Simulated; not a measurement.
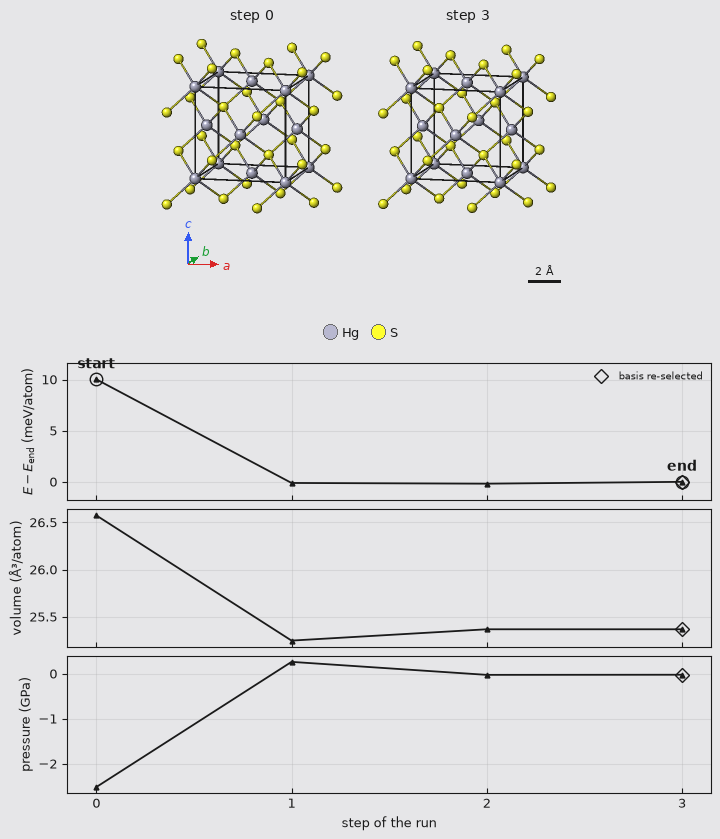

First and last geometry of a relaxation of solid HgS (a generated structure, set up in F-43m), with the history of the run. Style: ball-and-stick. Shown: the conventional cell (4 times the calculation's cell), slightly off an axis. Lengths and directions refer to the drawn axes.

Case: Te → S on all its sites, cell and atoms relaxed.

Computed with an electronic-structure code, DFT PBEsol, scalar-relativistic, plane waves, PAW. (plane-wave cutoff 420 eV; k-point mesh 12 × 12 × 12; occupations gaussian; smearing width 0.1 eV; no spin polarisation; cell and atoms relaxed; force threshold 0.01 eV/Å; at most 60 steps)

What do the curves and the structures tell?

Answer. It converged. No atom moves by more than 0.005 Å relative to the cell. The drawn cell changes as follows: a = b = c 5.968 → 5.877 Å (−1.5 %); the volume changes by −4.5 %. Near-neighbour distances that change, for instance: Hg–S 2.584 → 2.545 Å. The space group stays F-43m (No. 216). Over 2 accepted moves (3 points after the start) the energy falls by 10.0 meV per atom. All forces vanish by symmetry, so only the cell relaxes. The pressure goes from −2.52 to −0.02 GPa. The SCF was repeated once at an unchanged geometry on a basis and grid sized afresh for the cell, which shifted the energy by 0.2 meV per atom at most.

A run of the PBEsol cell relaxation behind this (2 atoms in its input) took 15 s of wall time on one thread of AMD EPYC 7R43 (Zen 3), with a peak memory of 0.45 GiB. Launch command: `dft run input.yaml --threads 1 --pin off --max-ram 2560MiB --backend cpu --events-out ev --progress --plain --runs-dir out`. The host was shared, and the program was a development build.
